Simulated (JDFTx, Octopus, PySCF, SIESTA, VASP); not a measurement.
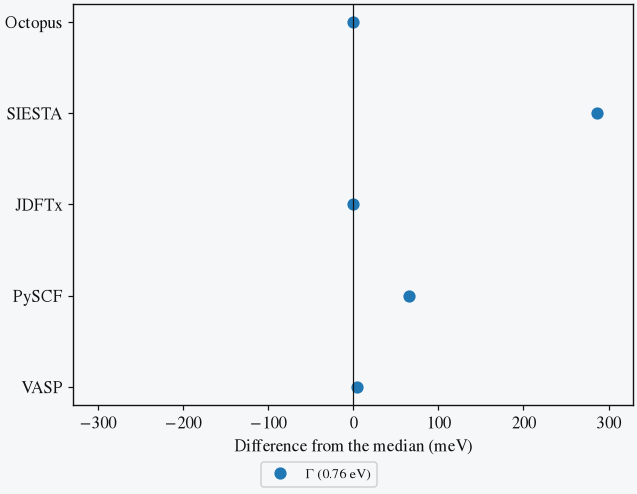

Lowest conduction level at Γ, counted from the valence-band top at Γ, for zincblende CdTe, space group F-43m (No. 216), 2 atoms in the primitive cell; cubic a = 6.410 Å. Five programs ran PBEsol (no spin polarisation, no spin-orbit coupling) on the same cell and 7×7×7 k mesh. The plot shows each result less the median of the plane-wave and real-space runs, which the legend gives.

> What spread should one expect between these programs?

The plane-wave and real-space programs (VASP, JDFTx and Octopus) agree within 5 meV at this point; some share their pseudopotentials, which pulls the median their way; their potentials differ as well, also in the shells treated as valence. PySCF departs by +66 meV (at Γ) and SIESTA departs by +286 meV (at Γ).

```csv
program,kind,valence electrons,Γ (eV)
VASP,plane waves,18,0.760
PySCF,local basis,18,0.822
JDFTx,plane waves,36,0.756
SIESTA,local basis,36,1.042
Octopus,real-space grid,36,0.756
```

Settings. VASP PAW PBE potentials, release 64 (Te, Cd), 520 eV cutoff, Fermi-Dirac smearing of 0.05 eV (VASP). DZVP-MOLOPT-SR/GTH-PBE (potentials made for PBE), 7×7×7 k mesh in the self-consistent step, Fermi-Dirac smearing of 0.05 eV (PySCF). PseudoDojo-SR-PBEsol-0.4.1-standard with smoothed tails, 1388 eV cutoff, Fermi-Dirac smearing of 0.05 eV (JDFTx). PseudoDojo 0.4 standard (PBEsol files), Fermi-Dirac smearing of 0.05 eV (SIESTA 5.4.2). pseudodojo_pbesol (PseudoDojo 0.4, PBEsol), Fermi-Dirac smearing of 0.05 eV (Octopus 16.4).

Spin-orbit coupling is left out, which matters for Te. LDA, GGA and most meta-GGA functionals understate gaps. PySCF and SIESTA: the basis of atomic orbitals isn't converged, which shifts gaps and empty levels. VASP: the PAW data sets were made with another functional. PySCF: the potentials were made for another functional.

Wall-clock times with 2 atoms in the input: PySCF, 9.7 min on 4 threads. The times give a sense of scale. The hosts were shared with other jobs, which can slow a run.
